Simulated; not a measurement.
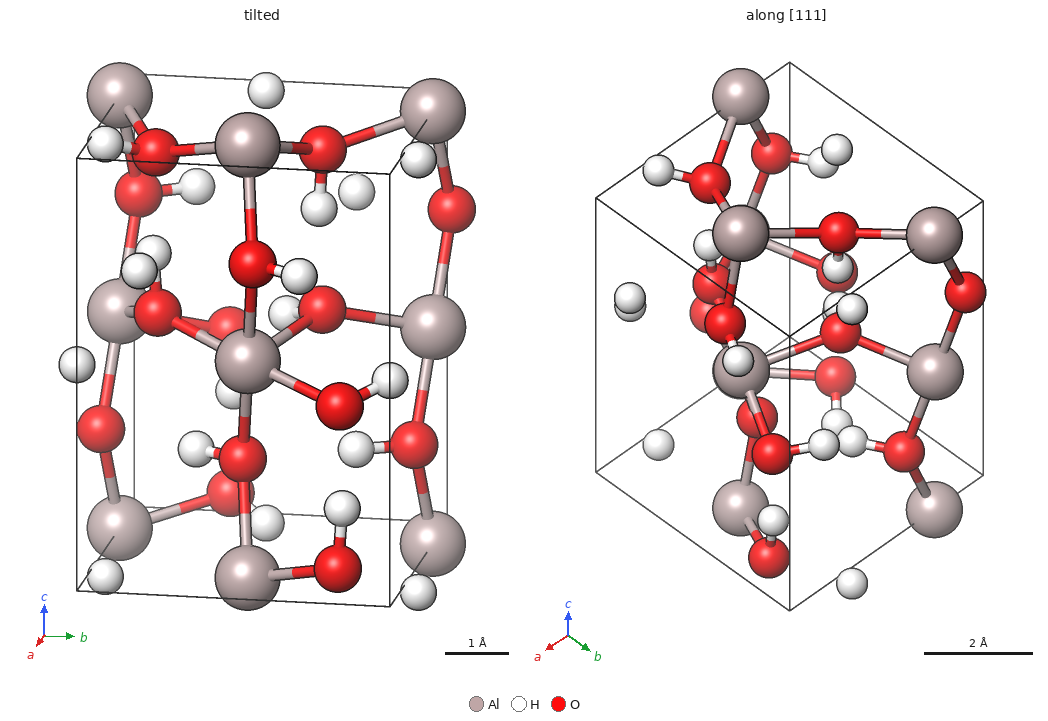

An orthographic ball-and-stick view of the structure, slightly off an axis and along [111]. One conventional unit cell is outlined, and atoms on its boundary appear in each equivalent place. Cell: a = 5.078 Å, b = 5.136 Å, c = 7.251 Å, α = 90.00°, β = 90.00°, γ = 90.00°.

Notes on the structure:

The structure is one of AlH₃O₃. Space group: P2_12_12_1 (No. 19). Lattice: primitive orthorhombic. Cell content: 4 Al, 12 H, 12 O, that is 4 formula units. The coordination shell of Al holds six O in an octahedral arrangement at about 1.9 to 2.0 Å. H is coordinated by one O at about 1.0 Å. O is linked to two Al and one H (about 1.9 to 2.0 Å to Al, 1.0 Å to H). The bonds build a three-dimensional framework.

Origin of the cell: a structure listed in the Materials Project. Earlier steps of the study may have refined or changed the cell and positions. A calculation with the program used it as input.

At this level of theory the cell isn't at rest (stretched, at -5 GPa and force components up to 0.7 eV/Å), so its distances can differ from those at equilibrium, the more so the softer the solid.

Time and hardware: the run behind this (28 atoms in its input) took 56 s on one thread of Intel Xeon Platinum 8488C (Sapphire Rapids). The command was `dft run input.yaml --threads 1 --pin off --max-ram 2560MiB --backend cpu --events-out ev --progress --plain --runs-dir out`. The host was shared, and the program was a development build.
